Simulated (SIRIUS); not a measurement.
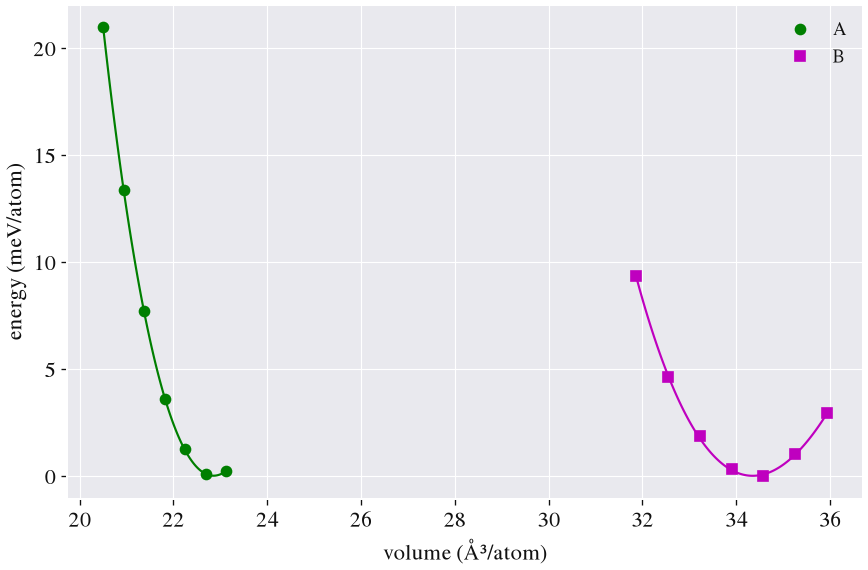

The figure compares two calculations of the energy against volume, each curve from its own zero. The first is for NaCl, space group Fm-3m (No. 225).

The cell holds 2 atoms.

Computed with SIRIUS 7.12.0: all-electron LAPW DFT, no spin polarisation; energies at scaled volumes of the given cell, shape and fractions fixed, counted from the fit's minimum, third-order Birch-Murnaghan fit. Level: AM05.

| setting | value |
| --- | --- |
| k mesh | 8×8×8 |
| occupations | Fermi–Dirac |
| smearing width | 0.05 eV |
| potentials | all electron FP LAPW |
| program settings | basis apw+lo standard, gk cutoff 3.41 1/bohr, pw cutoff 20 1/bohr |

In the second, Cl is replaced by I on all its sites, which gives NaI in the same structure. The second calculation uses k mesh 7×7×7.

**Which of A and B is the second calculation, and what did the change do?**

B. The equilibrium volume rises from 22.86 to 34.35 Å³/atom (+50 %) and the bulk modulus falls from 22.6 to 14.1 GPa (−38 %).

V0 and the bulk modulus come from third-order Birch–Murnaghan fits.

Time and hardware: of two timed runs behind this (AM05 equation of state; inputs of 2 atoms), the shorter needed 3.4 min of wall time and the longer 5.4 min, on one thread of Arm Neoverse V2 or Intel Xeon at 2.6 GHz (Ice Lake). The hosts were shared with other jobs, which can slow a run.
